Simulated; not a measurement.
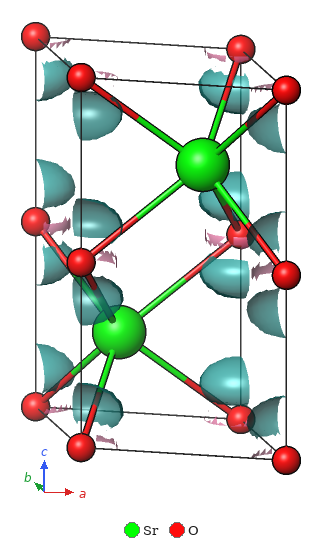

Figure 1: SrO. Where the hole sits when 0.5 electron is taken from the 4-atom cell of the calculation (uniform compensating background, atoms fixed); the change of density for each carrier, counted positive where the carrier is: teal surfaces at +0.04 and pink ones at −0.04 1/Å³, in the conventional cell seen slightly off an axis (the regions close to the nuclei are left out). Cores are masked to 1.0 Å (Sr) and 0.6 Å (O).

Space group P6_3/mmc. The cell comes from a database of computed structures, not from a measurement.

Level of theory: DFT r2SCAN, scalar-relativistic, plane waves, PAW.

The plotted fields are those of the smooth pseudo-waves, so they aren't physical inside the PAW spheres.

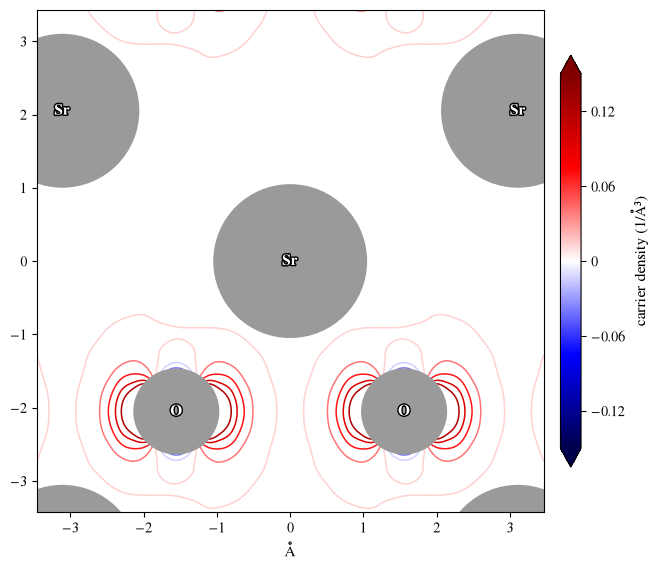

Also shown: a map on the (110) plane of the conventional cell, with grey discs over the atomic cores.

Q: On which atoms does the carrier sit?

A: Summed over atomic cells sized by the Bader volumes, the hole divides as O about 65 % and Sr about 35 %; the most favoured element is O, which fills 50 % of the volume. Over the whole cell, outside the cores, it is densest at the edge of the masked core of O. Screening moves a further 0.1 e the other way for each carrier. These are shares of the net change, screening included; the states that take the carrier can be more concentrated. This is very heavy doping, far beyond the dilute limit.

Timing: of two timed runs behind this (inputs of 4 atoms), the shorter took 26 s of wall time and the longer 27 s, on one thread of Arm Neoverse V1. Launch command: `dft run input.yaml --threads 1 --pin off --max-ram 2560MiB --backend cpu --events-out ev --progress --plain --runs-dir out`. The hosts were shared, and the program was a development build.
